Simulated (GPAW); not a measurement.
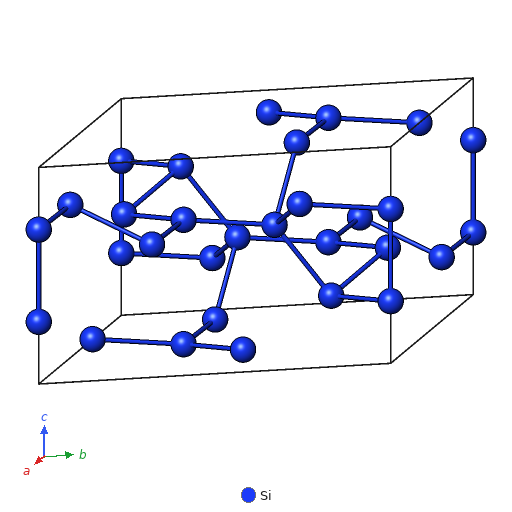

System: Si, space group R-3 (No. 148). The picture shows the conventional cell.

Input file:
```
from ase import Atoms
from ase.eos import EquationOfState
from ase.io import Trajectory
from ase.units import GPa
from gpaw import GPAW, PW

atoms = Atoms(['Si', 'Si', 'Si', 'Si', 'Si', 'Si', 'Si', 'Si'],
              cell=[[4.7132352766, 2.7211876557, 1.8839989006],
                    [-4.7132352766, 2.7211876557, 1.8839989006],
                    [0.0, -5.4423753114, 1.8839989006]],
              scaled_positions=[[0.5187605, 0.01710242, 0.71491061],
                                [0.28715485, 0.28715485, 0.28715485],
                                [0.71491061, 0.5187605, 0.01710242],
                                [0.4812395, 0.98289758, 0.28508939],
                                [0.28508939, 0.4812395, 0.98289758],
                                [0.71284515, 0.71284515, 0.71284515],
                                [0.98289758, 0.28508939, 0.4812395],
                                [0.01710242, 0.71491061, 0.5187605]],
              pbc=True)

traj = Trajectory('eos.traj', 'w')
volumes, energies = [], []
for x in [0.94, 0.96, 0.98, 1.0, 1.02, 1.04, 1.06]:
    a = atoms.copy()
    a.set_cell(atoms.cell * x**(1 / 3), scale_atoms=True)
    calc = GPAW(mode=PW(600),
                xc='LDA',
                kpts={'size': (4, 4, 4), 'gamma': True},
                occupations={'name': 'fermi-dirac', 'width': 0.05},
                nbands=32,
                convergence={'density': 1e-05, 'energy': 1e-05},
                maxiter=150,
                txt=f'eos-{x:.2f}.txt')
    a.calc = calc
    energies.append(a.get_potential_energy(force_consistent=True))
    volumes.append(a.get_volume())
    p = -a.get_stress()[:3].mean() / GPa
    calc.write(f'eos-{x:.2f}.gpw')
    traj.write(a)
    print(f'{x:.2f} {volumes[-1]:10.4f} A^3 {energies[-1]:14.6f} eV {p:9.3f} GPa', flush=True)

v0, e0, B = EquationOfState(volumes, energies, eos='birchmurnaghan').fit()
print(f'V0 = {v0:.4f} A^3, E0 = {e0:.6f} eV, B0 = {B / GPa:.2f} GPa')
```

Run as:
```bash
OMP_NUM_THREADS=1 python run.py
```

Calculation (GPAW 26.7.0): PAW DFT in plane waves, on a grid or in atomic orbitals, no spin polarisation; energies at scaled volumes of the given cell, shape and fractions fixed, counted from the fit's minimum, third-order Birch-Murnaghan fit. Level: LDA.

- k mesh: 4×4×4
- occupations: Fermi–Dirac
- smearing width: 0.05 eV
- potentials: GPAW PAW data sets (gpaw data 1.2.1)
- wave cutoff: 600 eV
- program settings: basis pw

Predict the energy and pressure against volume. The volume takes the values 17.04, 17.40, 17.76, 18.12, 18.48, 18.85, 19.21 Å³/atom.

A third-order Birch–Murnaghan fit gives V0 = 17.68 Å³/atom, B0 = 106 GPa and B′ = 4.4. The energy is 8.37 meV/atom at volume 17.04 Å³/atom and 37.69 meV/atom at 19.21 Å³/atom; the lowest computed point is at volume 17.76 Å³/atom (0.11 meV/atom), in a single well. The pressure falls from 4.28 GPa at volume 17.04 Å³/atom to −7.33 GPa at 19.21 Å³/atom, and changes sign near 17.68 Å³/atom.

| volume (Å³/atom) | energy (meV/atom) | pressure (GPa) |
| --- | --- | --- |
| 17.04 | 8.37 | 4.28 |
| 17.40 | 1.55 | 1.78 |
| 17.76 | 0.11 | −0.47 |
| 18.12 | 3.49 | −2.48 |
| 18.48 | 11.17 | −4.28 |
| 18.85 | 22.71 | −5.89 |
| 19.21 | 37.69 | −7.33 |

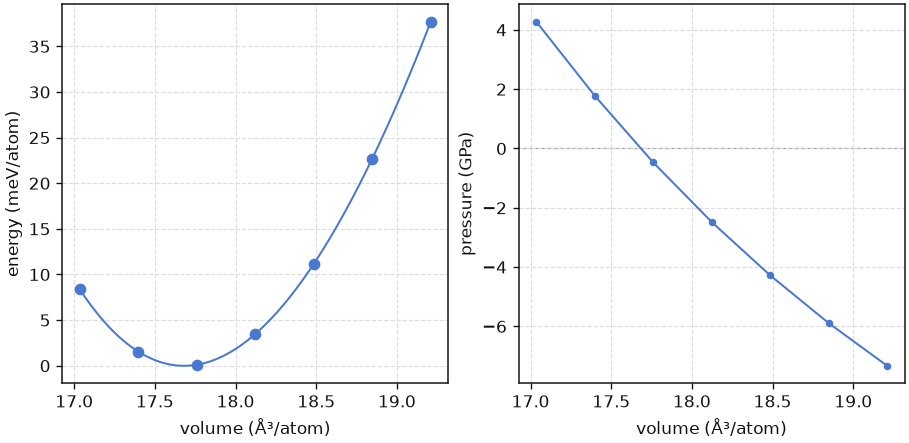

Note: the atomic fractions, and in a volume scan the shape, are frozen while scaling, which makes layered, chain and framework solids too stiff.

The LDA equation of state behind this (8 atoms in its input) took 6.3 min of wall time on one thread of Intel Xeon Platinum 8259CL (Skylake/Cascade Lake). The host was shared, so the time is rough.
